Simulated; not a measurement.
InS

Input

```
crystal:
  lattice:
    - [4.8599439613, 0.0, 0.0]
    - [0.0, 10.6969931323, 0.0]
    - [0.0, 0.0, 4.0002161069]
  atoms:
    - { symbol: In, position: [0.1214403411, 0.1204410923, 0.0] }
    - { symbol: In, position: [0.8785596589, 0.8795589077, 0.0] }
    - { symbol: In, position: [0.6214403411, 0.3795589077, 0.5] }
    - { symbol: In, position: [0.3785596589, 0.6204410923, 0.5] }
    - { symbol: S, position: [0.9470180378, 0.3447777772, 0.0] }
    - { symbol: S, position: [0.0529819622, 0.6552222228, 0.0] }
    - { symbol: S, position: [0.4470180378, 0.1552222228, 0.5] }
    - { symbol: S, position: [0.5529819622, 0.8447777772, 0.5] }
basis:
  ecutwfc: 420
kpoints:
  mp_grid: { grid: [6, 4, 8] }
hamiltonian:
  xc: pbe
scf:
  occupations: { method: gaussian, width: 0.05 }
output:
  forces: true
  stress: true
  eigenvalues: true
  write_density: true
  write_potential: true
  elf: true
  volumetric_format: npy
```

Launched as:

```sh
dft run input.yaml --threads 2 --pin off --max-ram 5120MiB --backend cpu --events-out ev --progress --plain --runs-dir out
```

Below, planes, directions and counts refer to the conventional cell (a = 4.86 Å, b = 10.70 Å, c = 4.00 Å, α = 90.00°, β = 90.00°, γ = 90.00°).

Space group Pnnm.

The calculation used DFT PBE, scalar-relativistic, plane waves, PAW.

### What can the converged valence pseudo-density and electron localisation function tell about the bonding?

In–S (2.55 Å): ρ at the midpoint is about 0.43 e/Å³; the ELF peaks at about 0.85 in the valence shell of S, 0.8 Å from its nucleus, and is about 0.45 at the midpoint.
In–In (2.83 Å): ρ at the midpoint is about 0.32 e/Å³; the ELF peaks at about 0.60 between the atoms.

### Does the calculation make it a metal, or give it a gap?

It is gapped, with a Kohn–Sham gap of 1.5 eV at the computed k-points, an upper bound to the gap of this method.

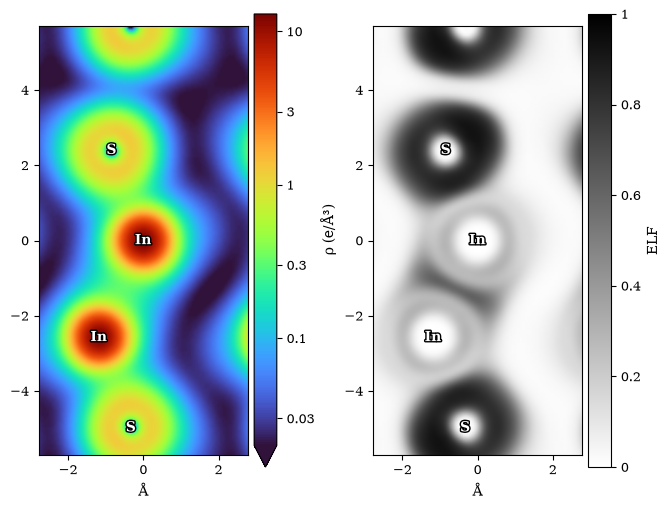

Computed valence pseudo-density and electron localisation function on the (001) plane of the conventional cell, in this order. 

Run time: the PBE single point behind this (8 atoms in its input) took 21 s (wall time) on 2 threads of Arm Neoverse V1, with a peak memory of 0.7 GiB. The host was shared, and the program was a development build.
